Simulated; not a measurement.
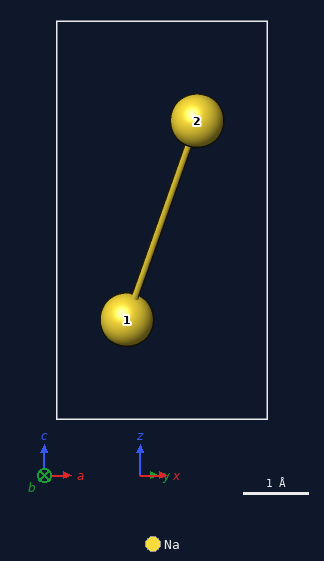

A scan of crystalline Na (P6_3/mmc): the cell is strained equally along x and y and separately along z, with the atoms kept at their fractional coordinates. x, y and z are the Cartesian axes of the input. The picture shows the reference cell. Style: ball-and-stick. Shown: the cell of the calculation, repeated 1 × 2 × 1 with one cell outlined, along the b axis.

Theory: DFT PBEsol, scalar-relativistic, plane waves, PAW. (plane-wave cutoff 420 eV; k-point mesh 12 × 12 × 8; occupations gaussian; smearing width 0.15 eV; no spin polarisation). Energies (free energies at the smearing named) are counted from the cell as listed in its source, which wasn't relaxed.

```
Na
1.0
     3.76700    0.00000    0.00000
    -1.88350    3.26232    0.00000
     0.00000    0.00000    6.15400
Na
2
Direct
  0.33333 0.66667 0.25000
  0.66667 0.33333 0.75000
```

### Predict the energy profile on a grid with rows −0.050, −0.025, 0.000, 0.025, 0.050 and columns −0.050, −0.025, 0.000, 0.025, 0.050 (strain along x and y; strain along z).

Rows: strain along x and y; columns: strain along z; values in meV/atom.

```csv
,−0.050,−0.025,0.000,0.025,0.050
−0.050,11.1,7.2,6.1,7.4,11.0
−0.025,2.5,−0.1,−0.1,2.1,6.4
0.000,0.3,−1.0,0.0,3.2,8.2
0.025,3.7,3.4,5.4,9.4,15.1
0.050,11.7,12.3,15.2,19.9,26.3
```

In pairs of (strain along x and y; strain along z): the lowest computed point lies at (0.000, −0.025) (−1.0 meV/atom), the highest at (0.050, 0.050) (26.3 meV/atom). The valley is tilted: raising the in-plane strain is made harder by raising the strain along z. Over the ranges scanned the energy rises more along the first axis, the in-plane strain. The pressure runs from −1.0 GPa at (0.050, 0.050) to 1.1 GPa at (−0.050, −0.050).

As a map, interpolated between the computed points (dots):

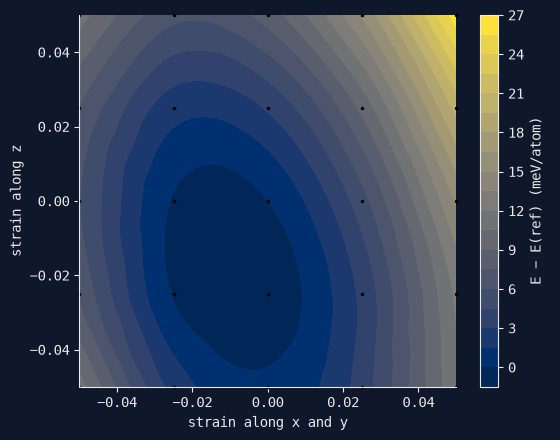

Time and hardware: 25 of the runs behind this (PBEsol single point; inputs of 2 atoms) took 2.8 to 5.4 s of wall time each (median 3.4 s), on one thread of Arm Neoverse V1 or Arm Neoverse V2. Launch command: `dft run input.yaml --threads 1 --pin off --max-ram 2560MiB --backend cpu --events-out ev --progress --plain --runs-dir out`. The hosts were shared, so the times are rough. The program was a development build.
